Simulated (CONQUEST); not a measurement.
System: PbS, space group P-6m2 (No. 187).

Starting cell:
```xyz
4
Lattice="3.7882 0.0000 0.0000 0.0000 4.0897 0.0000 0.0000 0.0000 7.0836" Properties=species:S:1:pos:R:3 pbc="T T T"
Pb    0.0000    0.0000    0.0000
Pb    0.0000    2.0448    3.5418
S     1.8941    0.0000    4.7224
S     1.8941    2.0448    1.1806
```

How it was computed, with CONQUEST 1.3: DFT in numerical atomic orbitals with pseudopotentials, no spin polarisation; energies at scaled volumes of the given cell, shape and fractions fixed, counted from the fit's minimum, third-order Birch-Murnaghan fit. Level: PBEsol.

k mesh 7×7×4; occupations Fermi–Dirac; smearing width 0.05 eV; potentials PseudoDojo NC PBEsol; program settings basis DZP, grid points 36,40,72.

What does the calculation give for the energy and pressure against volume? The volume takes the values 25.79, 26.34, 26.89, 27.44, 27.98, 28.53, 29.08 Å³/atom.

A third-order Birch–Murnaghan fit gives V0 = 26.39 Å³/atom, B0 = 57.8 GPa and B′ = 4.7. The energy is 2.63 meV/atom at volume 25.79 Å³/atom and 41.31 meV/atom at 29.08 Å³/atom; the lowest computed point is at volume 26.34 Å³/atom (−0.11 meV/atom). The pressure falls from 1.46 GPa at volume 25.79 Å³/atom to −4.63 GPa at 29.08 Å³/atom, and changes sign near 26.38 Å³/atom.

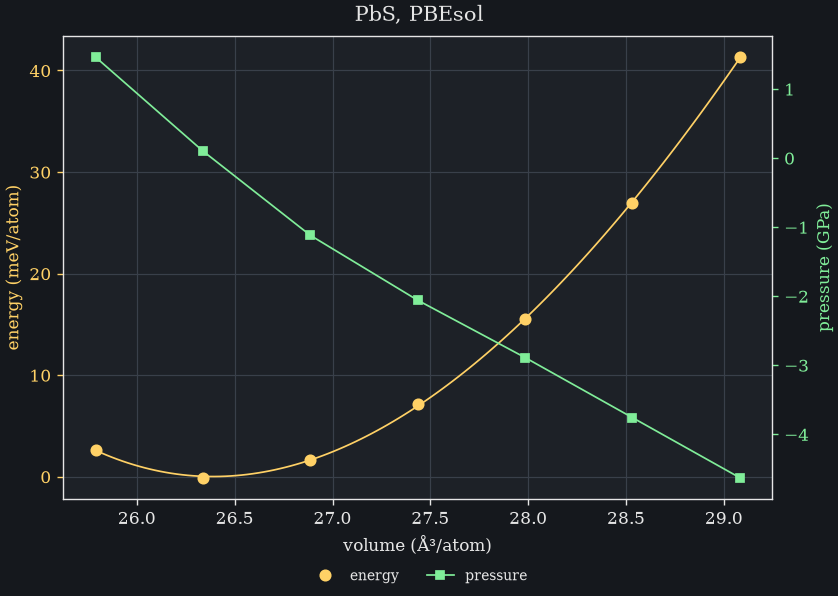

Caveats: spin-orbit coupling left out, heavy elements; the atomic fractions, and in a volume scan the shape, are frozen while scaling, which makes layered, chain and framework solids too stiff.

The PBEsol equation of state behind this took 8.7 min of wall time on one thread of Intel Xeon Platinum 8259CL (Skylake/Cascade Lake). The host was shared, so the time is rough.
